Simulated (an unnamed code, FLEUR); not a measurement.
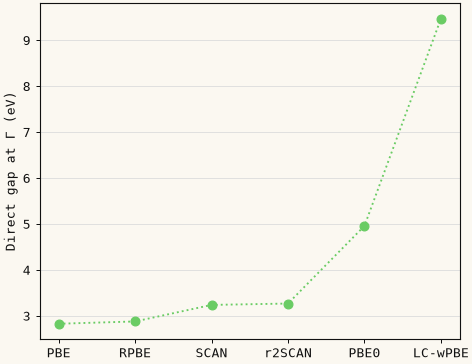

Direct gap at Γ, by several methods on one cell of cubic perovskite-type KTaO3, space group Pm-3m (No. 221), 5 atoms in the cell; cubic a = 3.988 Å. All runs are without spin-orbit coupling and carry no moments. The cell is at 5 GPa in PBE. The smallest gap is indirect or lies off these points.

> How do the methods rank at Γ?

From low to high: PBE 2.83, RPBE 2.88, SCAN 3.24, r2SCAN 3.27, PBE0 4.96, LC-wPBE 9.47 eV. Too close to rank are PBE against RPBE (different meshes) and SCAN against r2SCAN (different programs, potentials and cutoffs).

| method | program | Γ (eV) |
| --- | --- | --- |
| PBE | unnamed code | 2.83 |
| RPBE | unnamed code | 2.88 |
| SCAN | FLEUR | 3.24 |
| r2SCAN | unnamed code | 3.27 |
| PBE0 | unnamed code | 4.96 |
| LC-wPBE | unnamed code | 9.47 |

Settings. PBE: unnamed-code PAW, 12×12×12 k mesh, 420 eV cutoff, Fermi-Dirac smearing of 0.05 eV (unnamed code). RPBE: unnamed-code PAW, 7×7×7 k mesh, 420 eV cutoff, Fermi-Dirac smearing of 0.05 eV (unnamed code). SCAN: all-electron, 7×7×7 k mesh, Fermi-Dirac smearing of 0.05 eV (FLEUR). r2SCAN: unnamed-code PAW, 7×7×7 k mesh, 500 eV cutoff, Fermi-Dirac smearing of 0.05 eV (unnamed code). PBE0: unnamed-code PAW, 6×6×6 k mesh, 420 eV cutoff, Fermi-Dirac smearing of 0.05 eV (unnamed code). LC-wPBE: unnamed-code PAW, 4×4×4 k mesh, 420 eV cutoff, Fermi-Dirac smearing of 0.05 eV (unnamed code).

These are six of the 19 methods that were run on this cell. Runs that lie over 0.07 eV from the median of the programs for their method weren't drawn. The runs come from different programs and meshes, which adds differences of its own. Spin-orbit coupling is left out, which matters for Ta. LDA, GGA and most meta-GGA functionals understate gaps. RPBE, r2SCAN, PBE0 and LC-wPBE: the PAW data sets were made with another functional. SCAN: the meta-GGA is that of a development version, with a GGA for the radial functions and cores and without core tails. Over all k points computed the smallest gap is 2.22 eV in PBE, 2.28 eV in RPBE, 2.57 eV in SCAN, 2.63 eV in r2SCAN, 4.33 eV in PBE0 and 8.93 eV in LC-wPBE, and such a mesh can miss a smaller one.

Wall-clock times with 5 atoms in the input: PBE single point in the unnamed code, 3.9 s on 2 threads; RPBE band structure in the unnamed code, 6.4 s on 2 threads; r2SCAN band structure in the unnamed code, 6.7 s on 2 threads; LC-wPBE single point in the unnamed code, 23 s on 2 threads; PBE0 band structure in the unnamed code, 74 s on one NVIDIA H100 GPU, with 2 threads. They ran on 2 threads of various AMD EPYC, Arm Neoverse and Intel Xeon processors, plus one NVIDIA H100 GPU for one of the runs. This isn't a like-for-like benchmark. The hosts were shared, so the times are rough. The unnamed code was a development build.
